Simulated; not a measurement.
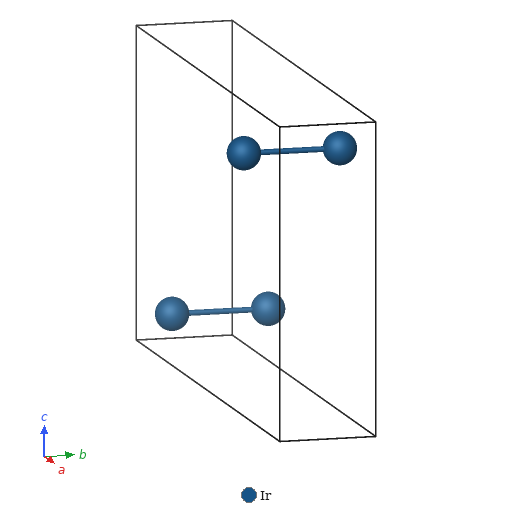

System: Ir, space group Pmma (No. 51). The picture shows the cell.

Starting cell:
```
CELL_PARAMETERS angstrom
12.23846 0.00000 0.00000
0.00000 2.23343 0.00000
0.00000 0.00000 7.19300
ATOMIC_POSITIONS crystal
Ir 0.25000 0.00000 0.16399
Ir 0.75000 0.00000 0.83601
```

Method: several magnetic starts of one crystal ranked at fixed atoms, signs over the magnetic atoms (u up, d down), a propagation vector with a half doubling the cell with reversed moments; plane-wave DFT of a periodic cell. Level: r2SCAN.

```json
{"setting": "cell charge", "value": "0 e"}
{"setting": "exact exchange fraction", "value": "0"}
{"setting": "potentials", "value": "PAW default"}
{"setting": "wave cutoff", "value": "500 eV"}
{"setting": "k mesh", "value": "4x18x6"}
{"setting": "occupation rule", "value": "Gaussian"}
{"setting": "occupation width", "value": "0.1 eV"}
```

The k mesh is that of the cell as given; doubled cells use half as many points along the doubled vectors; key: 1 = non-magnetic; 2 = ferromagnetic; 3 = parallel large; 4 = antiferromagnetic (signs ud); 5 = antiferromagnetic doubled q=(0 0 1/2); 6 = parallel small.

What does the calculation give for the energy above the lowest of each magnetic start?

Among these starts the lowest are no. 5, no. 4, no. 3, no. 2 and no. 6, which are equal within what the calculation resolves; no. 1 is 68.5 meV/atom higher. In rising order: no. 5 (0.0), no. 4 (0.0), no. 3 (0.0), no. 2 (0.0), no. 6 (0.0), no. 1 (68.5), in meV/atom. The largest site moment, in μB, is 0.000 for no. 1, 0.548 for no. 2, 0.548 for no. 3, 0.548 for no. 4, 0.548 for no. 5 and 0.548 for no. 6. The final order is non-magnetic for no. 1, ferromagnetic for no. 2, ferromagnetic for no. 3, antiferromagnetic for no. 4, antiferromagnetic for no. 5 and ferromagnetic for no. 6.

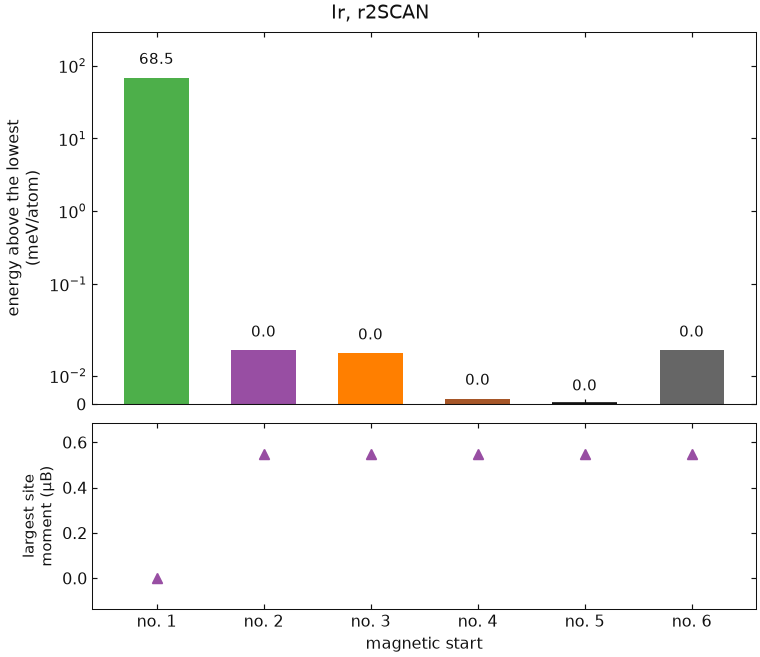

The energy axis is linear near zero and logarithmic beyond.

Keep in mind: not tested for a lower state; the state may not be the lowest.

Timing: 6 timed runs behind this (r2SCAN single point; inputs of 2 to 4 atoms) took 42 s to 5.8 min of wall time each (median 4 min), on one thread of Intel Xeon at 2.7 GHz. Launch command: `dft run input.yaml --threads 1 --pin off --max-ram 2560MiB --backend cpu --events-out ev --progress --plain --runs-dir out`. The hosts were shared, so the times are rough. The program was a development build.
